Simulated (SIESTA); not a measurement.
System: SiO₂, space group P4_2/mnm (No. 136).

The given structure:
```yaml
crystal:
  lattice:
    - [4.23317, 0.00000, 0.00000]
    - [0.00000, 4.23317, 0.00000]
    - [0.00000, 0.00000, 2.69349]
  atoms:
    - { symbol: Si, position: [0.00000, 0.00000, 0.00000] }
    - { symbol: Si, position: [0.50000, 0.50000, 0.50000] }
    - { symbol: O, position: [0.80684, 0.19316, 0.50000] }
    - { symbol: O, position: [0.30684, 0.30684, 0.00000] }
    - { symbol: O, position: [0.19316, 0.80684, 0.50000] }
    - { symbol: O, position: [0.69316, 0.69316, 0.00000] }
```

How it was computed, with SIESTA 5.4.2: DFT in numerical atomic orbitals with pseudopotentials, no spin polarisation; energies at scaled volumes of the given cell, shape and fractions fixed, counted from the fit's minimum, third-order Birch-Murnaghan fit. Level: PBEsol.

- k mesh: 4×4×8
- occupations: Fermi–Dirac
- smearing width: 0.05 eV
- potentials: PseudoDojo 0.4 standard, converted to PSML, two zetas on semicore shells
- program settings: basis DZP, mesh cutoff 800 Ry

Describe the result: the energy and pressure against volume. The volume takes the values 7.5618, 7.7227, 7.8836, 8.0444, 8.2053, 8.3662, 8.5271 Å³/atom.

A third-order Birch–Murnaghan fit gives V0 = 7.93 Å³/atom, B0 = 307 GPa and B′ = 4.0. The energy is 17.48 meV/atom at volume 7.5618 Å³/atom and 38.39 meV/atom at 8.5271 Å³/atom; the lowest computed point is at volume 7.8836 Å³/atom (0.25 meV/atom). The pressure falls from 15.96 GPa at volume 7.5618 Å³/atom to −19.20 GPa at 8.5271 Å³/atom, and changes sign near 7.93 Å³/atom.

```
volume (Å³/atom)  energy (meV/atom)  pressure (GPa)
          7.5618              17.48           15.96
          7.7227               5.29            8.47
          7.8836               0.25            1.73
          8.0444               1.61           -4.33
          8.2053               8.77           -9.85
          8.3662              21.24          -14.84
          8.5271              38.39          -19.20
```

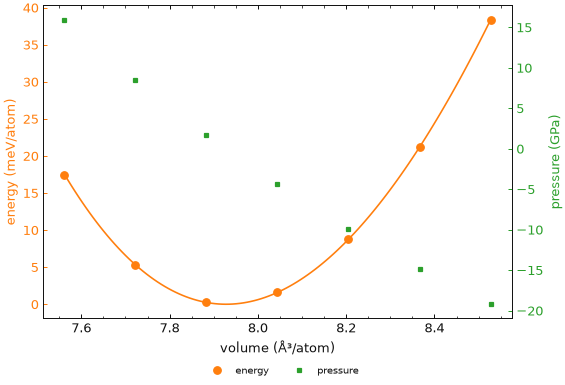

Note: mulliken charges mean little with such far-reaching orbitals; the atomic fractions, and in a volume scan the shape, are frozen while scaling, which makes layered, chain and framework solids too stiff.

The PBEsol equation of state behind this (6 atoms in its input) took 14 min of wall time on one thread of Arm Neoverse V1. The host was shared, so the time is rough.
